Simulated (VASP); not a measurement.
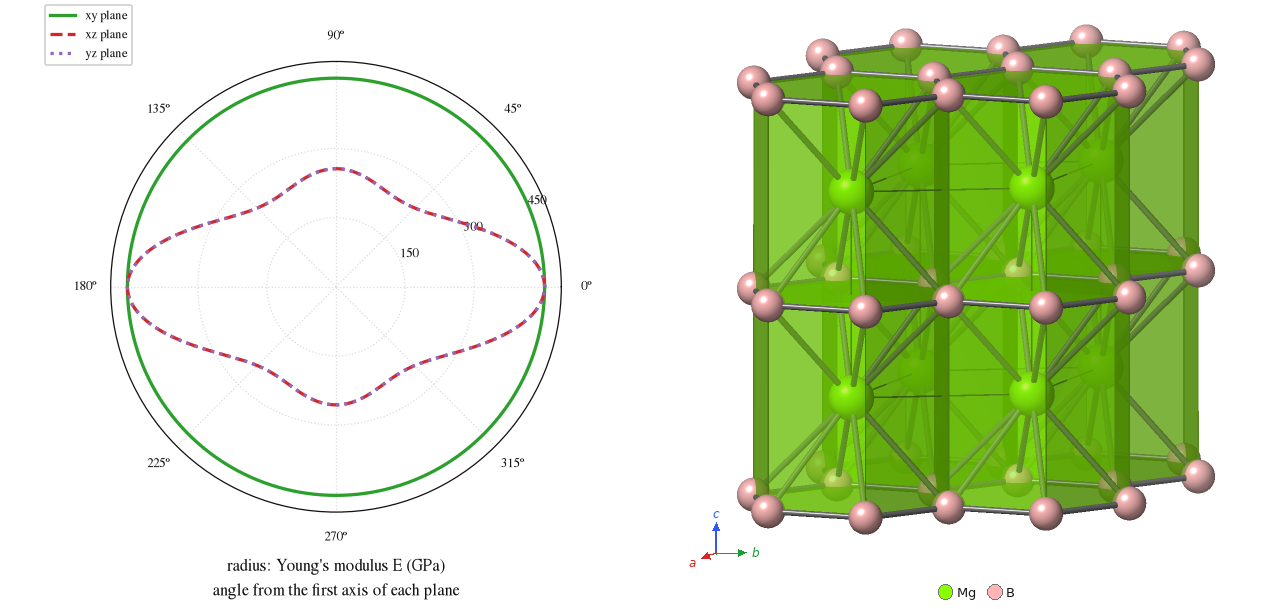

The picture above shows the Young's modulus as a function of direction in the xy, xz and yz planes for MgB₂, space group P6/mmm (No. 191). The cell is drawn beside the plot.

The given structure:
```xyz
3
Lattice="3.0264 0.0000 0.0000 -1.5132 2.6209 0.0000 0.0000 0.0000 3.4659" Properties=species:S:1:pos:R:3 pbc="T T T"
Mg    0.0000    0.0000    0.0000
B     1.5132    0.8736    1.7330
B     0.0000    1.7473    1.7330
```

Method: plane-wave DFT, no spin polarisation; elastic constants in Voigt order on the axes of the given cell (VASP 6.6.1). Level: LDA.

- k mesh: 7×7×6
- occupations: Gaussian
- smearing width: 0.02 eV
- potentials: VASP PAW LDA potentials, recommended
- wave cutoff: 600 eV
- read at: relaxed cell

The cell shown is the relaxed one, at which the result was read.

### How anisotropic is Young's modulus?

Over all directions E runs from 232 to 453 GPa, a ratio of 1.95.

### What is E along the Cartesian axes and along their diagonal?

E is 453 GPa along x, 453 GPa along y and 256 GPa along z, and 268 GPa along the body diagonal x + y + z.

Timing: the LDA elastic-constant run behind this (3 atoms in its input) took 3.1 min (wall time) on one MPI rank of AMD EPYC 7R43 (Zen 3). The command was `mpirun -np 1 vasp_std > vasp.out`. The host was shared with other jobs.
